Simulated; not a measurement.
## Single-point calculation of NiSi

System: NiSi (Pmmn, 4 atoms in the cell).
Method: DFT, PBE, PAW with the program's default frozen-core files, scalar-relativistic, no spin polarisation.

The structure derives from an entry of the Crystallography Open Database. Its volume is 0.92 times that of the source entry. It belongs to a series of runs on one base structure; here: volume scaled by 0.92, no spin polarisation, PAW files. Figures and captions count atoms from 1; the log counts them from 0 in places.

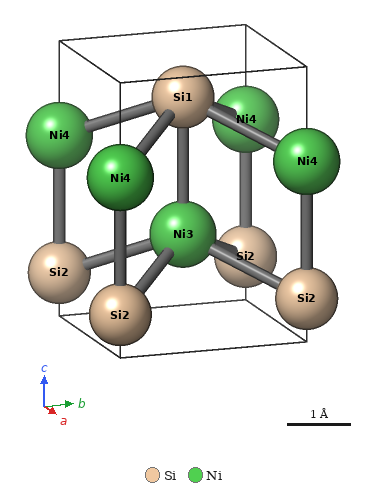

*The structure as given in the input (ball-and-stick view of the cell of the calculation, seen slightly off an axis; atoms are numbered from 1 in the order of the input).*

Near neighbours in the crystal (not all of them lie inside the picture): Si has 6 Ni at 2.28 to 2.33 Å; Ni has 6 Si at 2.28 to 2.33 Å.

## Results in brief

| quantity | value |
| --- | --- |
| outcome | converged |
| space group (tolerance 0.01 Å) | Pmmn (59) |
| electrons treated | 44 |
| free energy | −12952.6497 eV |
| Fermi energy | 17.402 eV |
| pressure | 20.02 GPa |
| largest force (length of the vector) | 0.302 eV/Å |
| hardware | 2 threads of Arm Neoverse N1, 54 GiB of memory available, shared host |
| wall time | 11 s (CPU time 22 s) |
| peak memory | 0.41 GiB |

## Notes

The run has no spin polarisation, so a magnetic state may lie lower. The cell is under a pressure of 20 GPa at this level, so it is not at its volume of zero pressure.

## Input file
```yaml
crystal:
  lattice:
    - [2.9436567932, 0.0, 0.0]
    - [0.0, 3.1837695226, 0.0]
    - [0.0, 0.0, 4.5689888843]
  atoms:
    - { symbol: Si, position: [0.5, 0.5, 0.8423] }
    - { symbol: Si, position: [0.0, 0.0, 0.1577] }
    - { symbol: Ni, position: [0.5, 0.5, 0.34422] }
    - { symbol: Ni, position: [0.0, 0.0, 0.65578] }
kpoints:
  mp_grid: { grid: [11, 10, 7] }
scf:
  occupations: { method: fermi_dirac, width: 0.08 }
  lower_state_search: "off"
hamiltonian:
  xc: pbe
  pseudopotentials: { kind: paw }
output:
  forces: true
  stress: true
  eigenvalues: true
  write_density: true
  write_potential: true
  elf: true
  volumetric_format: npy
```

Launch command:
```bash
dft run input.yaml --threads 2 --pin off --max-ram 6144MiB --backend cpu --events-out ev --progress --plain --runs-dir out
```

## Output
```
Engine: dft, aarch64-unknown-linux-gnu
Pseudopotentials: kind: paw
Pseudopotential: Si, paw, valence charge 4, recommended cutoff 420 eV (normal), Si.paw
Pseudopotential: Ni, paw, valence charge 18, recommended cutoff 420 eV (normal), Ni.paw
Functional definition: PBE
  parameter kappa = 0.804
  parameter beta = 0.06672455060314922
  exchange = pbe_x(kappa = kappa, mu = beta*pi^2/3)
  correlation = pbe_c(beta = beta)
Crystal: 4 atoms, lattice volume = 42.820 Å³
Basis set: ecut = 420 eV, 841 PW (Γ), exchange–correlation on 40×48×64 points (8 copies of the dense FFT grid, shifted against one another)
Bands: 27, of which v1, the nominal top of the filled ones, is band 22 counted from 1 (21 counted from 0)
Symmetry: 8 space group operations
Space group: Pmmn (ITA 59), of the structure as read, at distance tolerance 3.5e-5 Å
k-points: 144 of 770
Non-local potential: Si, projectors of the file, l = 0: 2, l = 1: 2, l = 2: 2
Non-local potential: Ni, projectors of the file, l = 0: 3, l = 1: 2, l = 2: 3, l = 3: 1
PAW form: soft (Blöchl's): semilocal exchange-correlation on the pseudo side does not see the compensation charge
PAW one-centre angular grid: Si, 110 points (default); XC on 64 Gauss nodes
PAW one-centre angular grid: Ni, 590 points (default); XC on 64 Gauss nodes
Initial density: superposition of atomic densities (neutral atoms: chi_scale 0, normalization atom), corrected by the library's trained network
Initial wavefunctions: pseudopotential atomic-orbital guess
Functional: x = pbe(κ = 0.804, μ = 0.2195149727645171), c = pbe(β = 0.06672455060314922)
SCF iter   1: F=—  HF=-12952.651022 eV  |F-HF|=—  |Δ(HF+E_count)|=         —  Δρ=5.25e-3  dr2=7.03e-3  ethr=1.77e-3  ⟨swp⟩=5.3  Hψ=16410  notcnv=0
preconditioner: auto → Kerker (q_TF=auto, 2.741 Å⁻¹)  [metal: Δε(μ)=0.016 eV  Ē_g=8.027 eV  σ=0.080 eV  W_gap=0.05  n_scr=14 (ndim 8)  ℏωp=30.0 eV  f_vac=0.000  D(μ)=1.16/eV (n_scr^D=6)]
SCF iter   2: F=—  HF=-12952.650143 eV  |F-HF|=—  |Δ(HF+E_count)|=   8.79e-4  Δρ=2.42e-3  dr2=1.69e-3  ethr=1.60e-5  ⟨swp⟩=2.0  Hψ=6631  notcnv=0
SCF iter   3: F=—  HF=-12952.649840 eV  |F-HF|=—  |Δ(HF+E_count)|=   3.03e-4  Δρ=9.73e-4  dr2=3.63e-4  ethr=3.84e-6  ⟨swp⟩=2.4  Hψ=5831  notcnv=0
SCF iter   4: F=—  HF=-12952.649770 eV  |F-HF|=—  |Δ(HF+E_count)|=   6.99e-5  Δρ=1.98e-4  dr2=2.16e-5  ethr=8.24e-7  ⟨swp⟩=2.6  Hψ=5750  notcnv=0
SCF iter   5: F=—  HF=-12952.649734 eV  |F-HF|=—  |Δ(HF+E_count)|=   3.62e-5  Δρ=5.70e-5  dr2=1.22e-6  ethr=4.90e-8  ⟨swp⟩=2.0  Hψ=5677  notcnv=0
SCF iter   6: F=—  HF=-12952.649734 eV  |F-HF|=—  |Δ(HF+E_count)|=   8.66e-8  Δρ=2.48e-5  dr2=2.63e-7  ethr=2.77e-9  ⟨swp⟩=2.4  Hψ=6615  notcnv=0
SCF iter   7: F=-12952.649734 eV  HF=-12952.649734 eV  |F-HF|=3.20e-9  |Δ(HF+E_count)|=   3.54e-8  Δρ=4.79e-6  dr2=6.13e-9  ethr=2.27e-10  ⟨swp⟩=8.7  Hψ=24917  notcnv=0
SCF 1 converged in 7 iterations: F = -12952.649734 eV  dr2 = 6.13e-9
  greatest PAW one-centre occupation: 1.001 electrons in one spin orbital (limit 2), on the Ni atom at site 3 (counted from 0), in its partial waves of l = 1
```

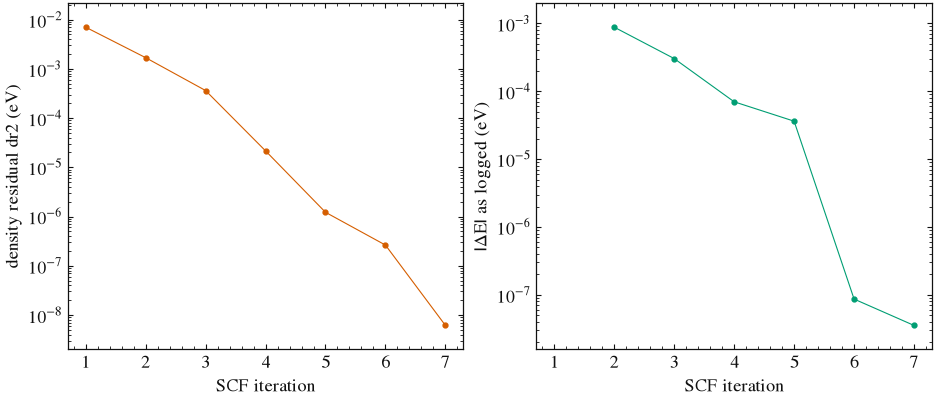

*Convergence of the self-consistent field: density residual dr2 and size of the energy change against the SCF iteration.*

The residual falls at every step.

```
SCF converged after 7 iterations
Free energy (F): -12952.649734 eV
Harris-Foulkes:  -12952.649734 eV  (|F-HF|=3.20e-9)
Internal energy: -12952.625656 eV  (E = F + TS)
E sigma→0 (E₀):  -12952.637695 eV
Entropy (-TS):   -0.024078 eV (-6.019 meV/atom)
Fermi energy:    17.402386 eV
--- Per-component energies (eV) ---
  E_band       = -552.468458
  E_kinetic    = 664.975830
  E_local      = -8720.033880  (includes V_loc(G=0)·N_el)
  E_nonlocal   = 1320.403151
  E_hartree    = 3781.350558
  E_xc         = -288.419484
  E_vxc        = -323.620745  (∫ρ·V_xc dr)
  E_paw        = -4285.652825  (= ΣΔE_a)
  E_vpaw       = -1056.899754  (= ΣTr[D̂ρ^β])
  E_aug_tail   = 0.001017  (compensation charges beyond the density's cutoff)
  E_ewald      = -5425.250024
  E_smearing   = -0.024078  (= −TS)
  E_closure    = 0.000000  (closes the sum)
  Σ components = -12952.649734   (vs F -12952.649734, Δ=0.00e0)
--- Forces (eV/Å), atoms counted from 1 ---
  atom   1  Si     0.00000000     0.00000000     0.30193225
  atom   2  Si     0.00000000     0.00000000    -0.30193225
  atom   3  Ni     0.00000000     0.00000000     0.07647120
  atom   4  Ni     0.00000000    -0.00000000    -0.07647120
  max |Σ_I F_I| component: 0.00e0 eV/Å
--- Stress (GPa, compression-positive) ---
       16.758254       0.000000      -0.000000
        0.000000      18.718155       0.000000
       -0.000000       0.000000      24.584985
  P = ⅓ Tr σ = 20.0205 GPa (200.205 kbar)
--- Band table (eV; the first three rows and the last of 144) ---
  k-point 0: bands = ["-86.7975", "-86.7845", "-47.3342", "-47.2986", "-47.2030", "-47.1544", "-47.1274", "-47.0877", "2.7868", "8.8482", "10.4064", "12.7183", "13.4864", "14.0828", "14.2395", "14.4140", "14.4890", "14.5461", "14.8353", "15.2432", "15.2611", "16.2150", "18.2048", "20.7240", "22.7627", "23.1792", "24.7459"]
  k-point 1: bands = ["-86.7974", "-86.7845", "-47.3341", "-47.2988", "-47.2030", "-47.1544", "-47.1273", "-47.0877", "2.9060", "8.1464", "10.8155", "12.7648", "13.4541", "14.0880", "14.2486", "14.4181", "14.4287", "14.5011", "14.7529", "15.2329", "15.7320", "16.5620", "18.4601", "20.6589", "22.4222", "22.7065", "24.1182"]
  k-point 2: bands = ["-86.7974", "-86.7844", "-47.3340", "-47.2993", "-47.2029", "-47.1545", "-47.1273", "-47.0878", "3.2301", "7.0398", "11.2567", "12.8758", "13.3746", "14.1049", "14.2363", "14.2699", "14.2969", "14.4968", "14.5831", "15.2091", "17.1772", "17.3775", "19.1286", "20.5108", "21.1000", "22.5859", "22.9268"]
  k-point 143: bands = ["-86.7897", "-86.7897", "-47.3149", "-47.3149", "-47.1950", "-47.1950", "-47.1129", "-47.1129", "9.4544", "9.4544", "10.3671", "10.3671", "12.2588", "12.2588", "13.3402", "13.3402", "14.2865", "14.2865", "15.2024", "15.2024", "15.7122", "15.7122", "17.1320", "17.1320", "18.7004", "18.7004", "25.2362"]
```

## File rho_z.tsv
```
# z_ang	rho[e/angstrom^3]
# format = dft-planar-average/11
# lattice	2.943656793	0.000000000	0.000000000
# lattice	0.000000000	3.183769523	0.000000000
# lattice	0.000000000	0.000000000	4.568988884
# sites	4
# site	14	1.471828397	1.591884761	3.848459337
# site	14	0.000000000	0.000000000	0.720529547
# site	28	1.471828397	1.591884761	1.572737354
# site	28	0.000000000	0.000000000	2.996251531
0.000000	3.430809e-1
0.142781	3.395322e-1
0.285562	3.323985e-1
0.428343	3.286177e-1
0.571124	3.367962e-1
0.713905	3.649803e-1
0.856685	4.382296e-1
0.999466	6.113100e-1
1.142247	9.803418e-1
1.285028	1.632093e0
1.427809	2.410167e0
1.570590	2.782871e0
1.713371	2.393072e0
1.856152	1.590320e0
1.998933	9.242193e-1
2.141714	5.706912e-1
2.284494	4.673010e-1
2.427275	5.706912e-1
2.570056	9.242193e-1
2.712837	1.590320e0
2.855618	2.393072e0
2.998399	2.782871e0
3.141180	2.410167e0
3.283961	1.632093e0
3.426742	9.803418e-1
3.569523	6.113100e-1
3.712303	4.382296e-1
3.855084	3.649803e-1
3.997865	3.367962e-1
4.140646	3.286177e-1
4.283427	3.323985e-1
4.426208	3.395322e-1
```

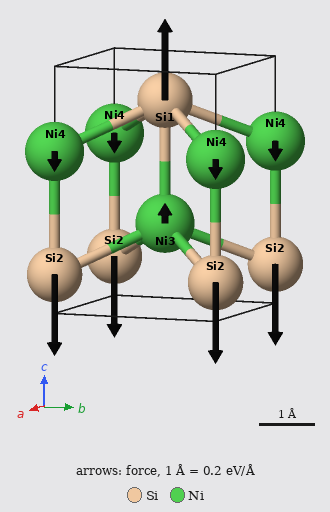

*Forces on the atoms as black arrows (ball-and-stick view of the cell of the calculation, seen slightly off an axis; atoms are numbered from 1 in the order of the input).*

The largest act on Si1, Si2 (0.30 eV/Å). The geometry is not a stationary point of this energy.

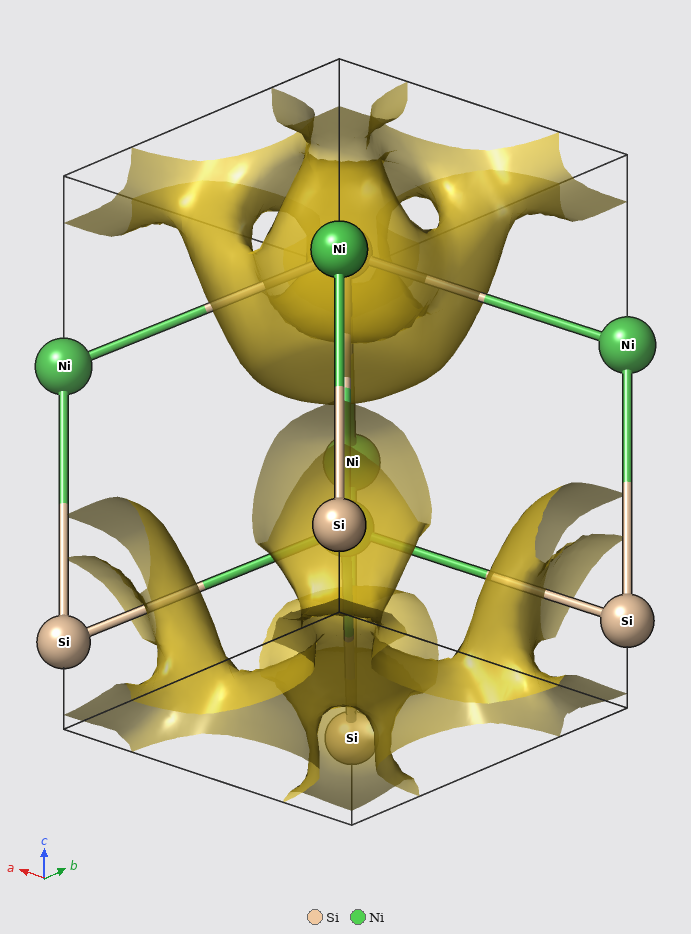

*Isosurface of the electron localisation function at 0.55 (yellow), seen at an oblique angle. Only the valence region is drawn (cores and ρ < 0.01 e/Å³ removed). Sticks mark near contacts. The outline is the cell set on symmetry axes.*

Values along some short contacts: Si–Ni (2.28 Å): the ELF is about 0.45 at the midpoint. Si–Ni (2.33 Å): the ELF is about 0.50 at the midpoint. The fields are those of the smooth PAW valence density.

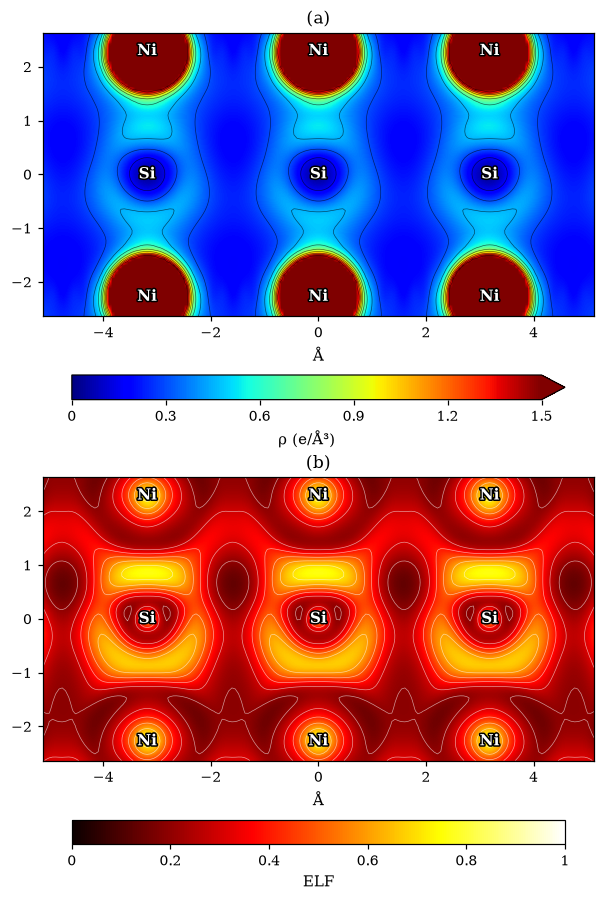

*(a) valence pseudo-density; (b) electron localisation function on the (100) plane of the conventional cell.*

The plane passes through Si and Ni nuclei. Si–Ni (2.29 Å): ρ at the midpoint is about 0.51 e/Å³; the ELF is about 0.50 at the midpoint. Away from the nuclei the density in this plane falls to 0.17 e/Å³ at its lowest. The strong features right at Ni lie inside the PAW spheres (semicore, d or f shells) and say nothing about bonding.
